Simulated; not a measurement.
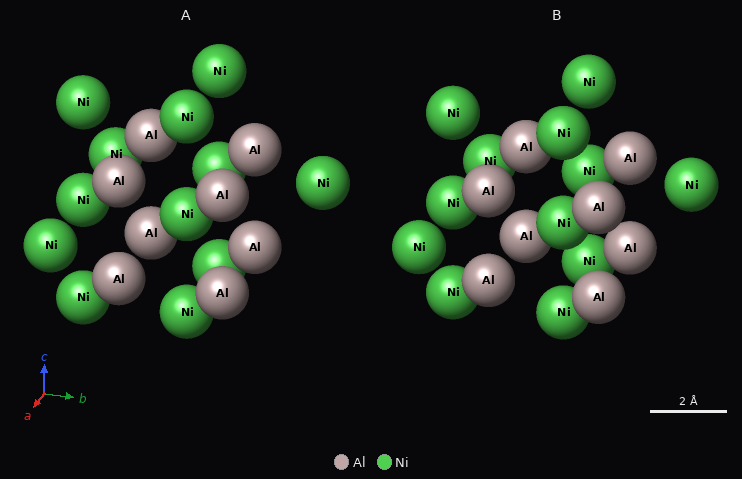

Two geometries of a wire of composition AlNi, drawn at one scale. One is the start of a relaxation, the other its converged end. A spheres-only model of the atoms within 4.2 Å of the atom that moves most (axes of the 3 repeat of the cell, with the vacuum cut short), seen from a free direction.

Level of theory: DFT PBE, scalar-relativistic, plane waves, PAW. Settings: plane-wave cutoff 420 eV; k-point mesh 1 × 1 × 19; occupations gaussian; smearing width 0.05 eV; no spin polarisation; cell relaxed at fixed a, b, alpha, beta, gamma; force threshold 0.02 eV/Å; at most 45 steps.

Which one is relaxed?

Structure B is the relaxed one. Case: wire along [0 0 1], 22 atoms a period. Over 5 accepted moves (6 points after the start) the energy falls by 1.604 eV per cell of the calculation. Largest force component: 1.2 eV/Å at the start, 0.017 eV/Å at the end. The SCF was repeated once at an unchanged geometry on a basis and grid sized afresh for the cell, which shifted the energy by 7.8 meV per cell of the calculation at most. A Ni atom moves most relative to the centre of the atoms: 0.32 Å. Largest moves by element: Ni 0.32 Å, Al 0.30 Å. Along the periodic axis the drawn cell goes c 8.679 → 7.987 Å (−8.0 %). Some distances before and after: Ni–Ni 2.893 → 2.662 Å, Al–Al 2.893 → 2.662 Å, Al–Al 2.893 → 3.107 Å, Ni–Ni 2.893 → 2.703 Å. Cost: 12 min on 4 threads of Arm Neoverse V2, with other jobs on the host, peak memory 3.3 GiB.

Limits of the set-up: an element that often carries a moment was run without spin polarisation.
